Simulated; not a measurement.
# Calculations on GePt

## 1. Relaxation

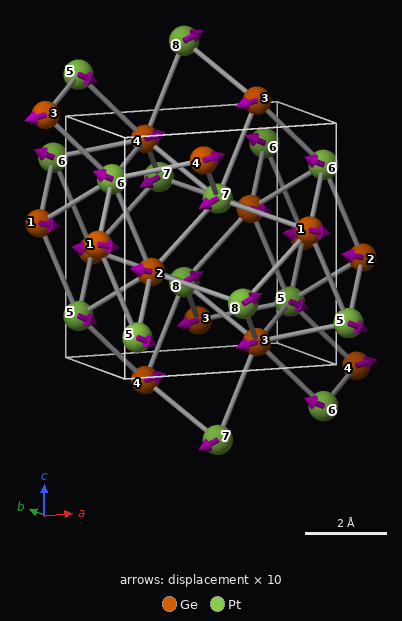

This is a relaxation of a crystal of GePt (set up in Pnma). The starting structure is drawn; purple arrows show the displacements, 10 times their true length.

Style: ball-and-stick. Shown: the cell of the calculation, slightly off an axis.

Level of theory: DFT PBEsol, scalar-relativistic, plane waves, PAW.

The input:
```yaml
crystal:
  lattice:
    - [5.732, 0.0, 0.0]
    - [0.0, 3.701, 0.0]
    - [0.0, 0.0, 6.088]
  atoms:
    - { symbol: Ge, position: [0.805, 0.75, 0.59] }
    - { symbol: Ge, position: [0.195, 0.25, 0.41] }
    - { symbol: Ge, position: [0.695, 0.25, 0.09] }
    - { symbol: Ge, position: [0.305, 0.75, 0.91] }
    - { symbol: Pt, position: [0.99, 0.75, 0.195] }
    - { symbol: Pt, position: [0.01, 0.25, 0.805] }
    - { symbol: Pt, position: [0.51, 0.25, 0.695] }
    - { symbol: Pt, position: [0.49, 0.75, 0.305] }
basis:
  ecutwfc: 420
kpoints:
  mp_grid: { grid: [6, 10, 6] }
hamiltonian:
  xc: pbesol
scf:
  occupations: { method: gaussian, width: 0.1 }
output:
  forces: true
  stress: true
  eigenvalues: true
  write_density: true
  write_potential: true
  elf: true
  volumetric_format: npy
relax:
  adjacent_minimum: "off"
  f_tol: 0.005
  max_steps: 80
  cell: { stress_tol: 0.05 }
```

Run as
```bash
dft run input.yaml --threads 4 --pin off --max-ram 9216MiB --backend cpu --events-out ev --progress --plain --runs-dir out
```

### What did the optimiser do to the structure, and how much energy did it gain?

The largest moves relative to the cell, 0.060 Å, are those of Ge1, Ge2, Ge3 and Ge4. Ge1 goes roughly along [3 0 −1]. Largest moves by element: Ge 0.060 Å, Pt 0.058 Å. Cell: a 5.732 → 5.741 Å (+0.2 %), b 3.701 → 3.700 Å (0.0 %), c 6.088 → 6.092 Å (+0.1 %). Volume +0.2 %. Near-neighbour distances that change, for instance: Ge1–Pt7 2.587 → 2.660 Å, Ge1–Pt6 2.553 → 2.524 Å, Ge1–Pt8 2.504 → 2.486 Å, Ge1–Pt5 2.628 → 2.639 Å. Bond angles that change, for instance: Ge1–Pt6–Ge4 161.1° → 157.3°, Pt5–Ge3–Pt5 91.3° → 88.1°, Ge4–Pt6–Ge4 91.3° → 88.1°. The space group stays Pnma (No. 62). After 5 accepted moves (6 points after the start) the energy has fallen by 8.6 meV per atom. The largest force component left free by the constraints goes from 0.36 to 0.00085 eV/Å. The pressure goes from 0.92 to 0.00 GPa. The SCF was repeated once at an unchanged geometry on a basis and grid sized afresh for the cell, which shifted the energy by less than 0.05 meV per atom at most.

## 2. Dynamics

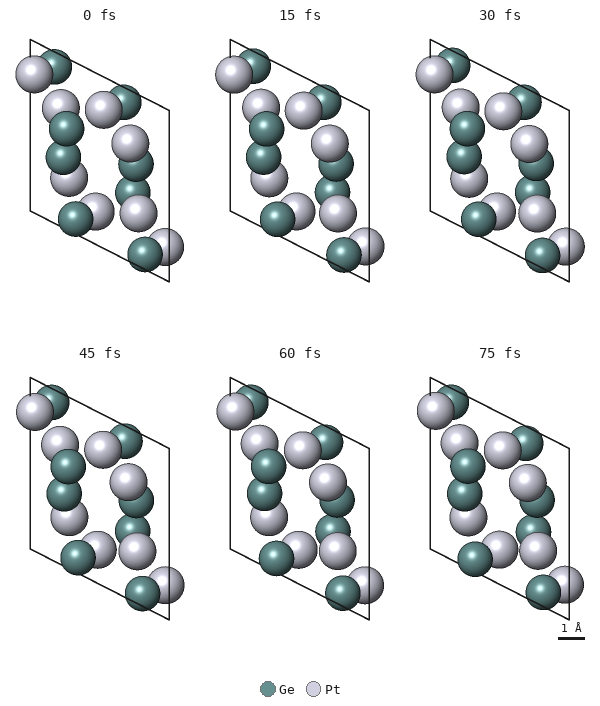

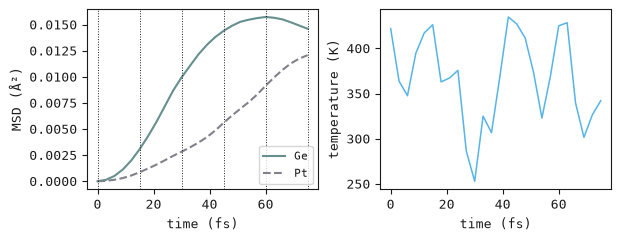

First-principles dynamics of a 16-atom cell of GePt (set up in Pnma), 75 fs long. It starts from the last geometry of an earlier run, with fresh velocities. Frames and the history of the run. Style: spheres-only. Shown: the simulation cell, along the b axis.

All numbers below come from DFT PBEsol, scalar-relativistic, plane waves, PAW. Settings: plane-wave cutoff 420 eV; k-point mesh 4 × 4 × 4; Fermi-Dirac smearing 0.05 eV; Langevin thermostat (NVT); set temperature 450 K; time step 3 fs; friction 0.02 per fs.

**Describe the run.**

The mean temperature in the second half is 375 K (standard deviation 45 K). The potential energy in the second half lies on average 45.0 meV per atom above the first frame. The mean pressure there is 2.2 GPa. Root-mean-square distances from the starting positions over the second half, with the common drift of all atoms taken out: Ge 0.12 Å, Pt 0.09 Å. The run lasts only 75 fs, too short to tell vibration from diffusion.

Cost: 12 min on 4 threads of Arm Neoverse V2 (shared host), peak memory 2.3 GiB.

## 3. Dynamics

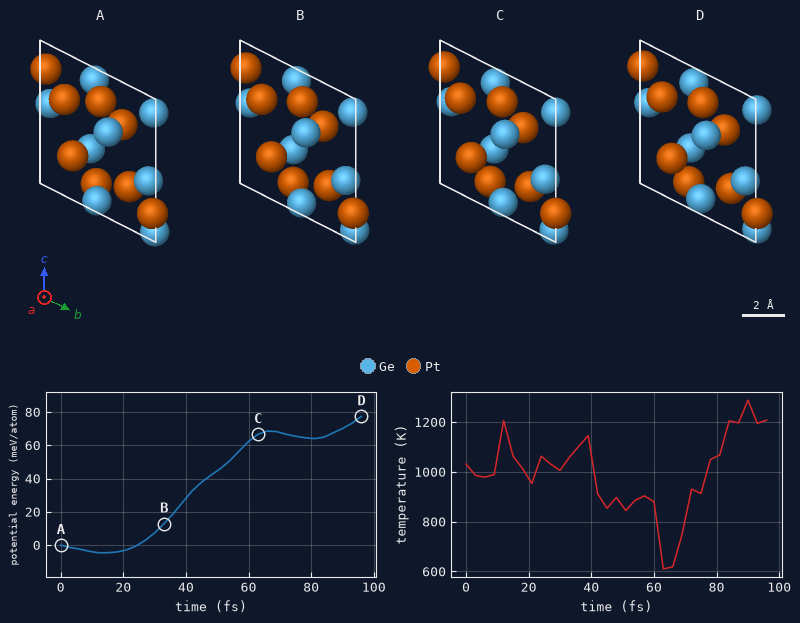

First-principles dynamics of a 16-atom cell of GePt, 96 fs long. It starts from the last geometry of an earlier run, with fresh velocities. Frames (A at 0 fs, B at 33 fs, C at 63 fs, D at 96 fs) and the history of the run. Style: spheres-only. Shown: the simulation cell, along the a axis.

All numbers below come from an electronic-structure code, DFT PBEsol, scalar-relativistic, plane waves, PAW. Run with plane-wave cutoff 420 eV; k-point mesh 4 × 4 × 4; Fermi-Dirac smearing 0.0948 eV; volume 1.03 times that of the reference cell; Langevin thermostat (NVT); set temperature 1100 K; time step 3 fs; friction 0.02 per fs.

**What happens in this trajectory?**

Root-mean-square distances from the starting positions over the second half, with the common drift of all atoms taken out: Ge 0.22 Å, Pt 0.21 Å. The run lasts only 96 fs, too short to tell vibration from diffusion. Over the second half the temperature averages 967 K (spread ±200 K). The potential energy in the second half lies on average 63.3 meV per atom above the first frame. The mean pressure there is 1.0 GPa.

The run took 16 min on 4 threads of Arm Neoverse V2, on a shared host, peak memory 2.3 GiB.
